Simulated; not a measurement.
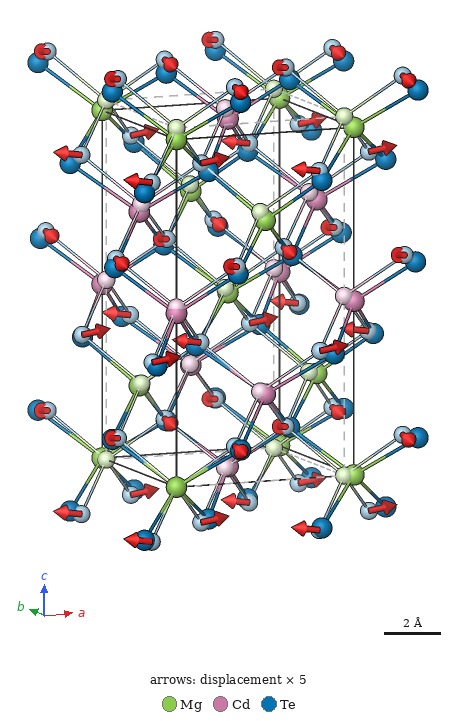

Crystalline MgCdTe$_{2}$ (set up in I-42d) in its unrelaxed database cell, drawn pale, and a changed version of it, drawn solid. The red arrows show how the atoms are displaced (without the part that the change of the cell carries along), magnified 5 times. Besides, the cell is strained by −3.2 % along c and +5.8 % across it (volume +8.3 %). A ball-and-stick model of the conventional cell (2 times the calculation's cell), seen slightly off an axis. Lengths and directions refer to the drawn axes.

Computed with an electronic-structure code, DFT PBE, scalar-relativistic, plane waves, PAW. Settings: plane-wave cutoff 420 eV; k-point mesh 6 × 6 × 6; occupations gaussian; smearing width 0.02 eV; no spin polarisation.

How are the atoms displaced, and what does the calculation give?

Answer. The Te atoms are displaced by 0.22 Å relative to the cell. No relaxation follows. Among the bonded contacts that change: Cd–Te 2.843 → 2.786 to 3.082 Å, Mg–Te 2.800 → 2.768 to 2.995 Å. The space group (tolerance 0.01 Å) goes from I-42d (No. 122) to I-4 (No. 82). Energy change: +81.7 meV per atom. The pressure goes from 0.8 to −1.3 GPa. The principal stresses (compression positive) are −0.2 GPa along c and −1.8 GPa across it. The largest forces, 1.1 eV/Å, act on 4 Te atoms of the calculation's cell. The forces point straight back along the displacements (cosine −1.00). The gap on the k-mesh: 1.53 eV before, 1.00 eV after.

Of two timed runs behind this (PBE single point; inputs of 8 atoms), the shorter needed 78 s of wall time and the longer 1.8 min, on one thread of Arm Neoverse V2. Launch command: `dft run input.yaml --threads 1 --pin off --max-ram 2560MiB --backend cpu --events-out ev --progress --plain --runs-dir out`. The hosts were shared, so the times are rough. The program was a development build.
